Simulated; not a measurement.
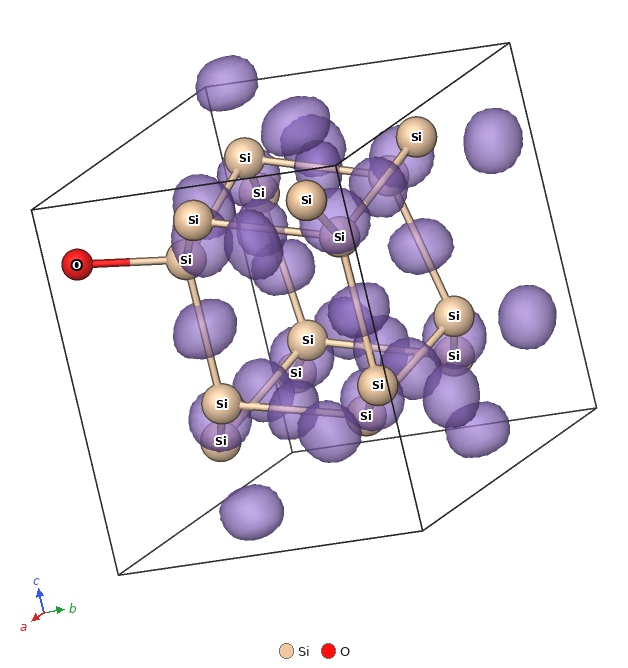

Si$_{16}$O (cell with a defect). Isosurface of the ELF at 0.9 (purple), seen slightly off an axis. Core shells and regions of very low density are left out. Sticks mark near contacts.

Method: DFT PBE, scalar-relativistic, plane waves, PAW.

Core electrons are frozen (PAW), and the valence fields are smoothed inside the atomic spheres.

Q: Identify the bonds, lone pairs and shells in this picture.

A: The surface consists of 31 regions between bonded Si–Si atoms (shared pairs), counted in one cell of 17 atoms. Any copies at cell faces, edges or corners count once.

Values along some short contacts:
Si–O (1.66 Å): the ELF peaks at about 0.85 between the atoms; a polar covalent bond. Si–Si (2.33 Å): the ELF peaks at about 0.95 between the atoms, as expected for a shared electron pair.

Q: Metal or insulator at this level of theory?

A: It is gapped, with a Kohn–Sham gap of 0.51 eV at the computed k-points (the band edges may lie off the mesh, which would make the gap smaller).

The PBE relaxation behind this (17 atoms in its input) took 3.3 min of wall time on 2 threads of Intel Xeon at 2.5 GHz (Skylake/Cascade Lake), with a peak memory of 0.69 GiB. The host was shared with other jobs. The program was a development build.
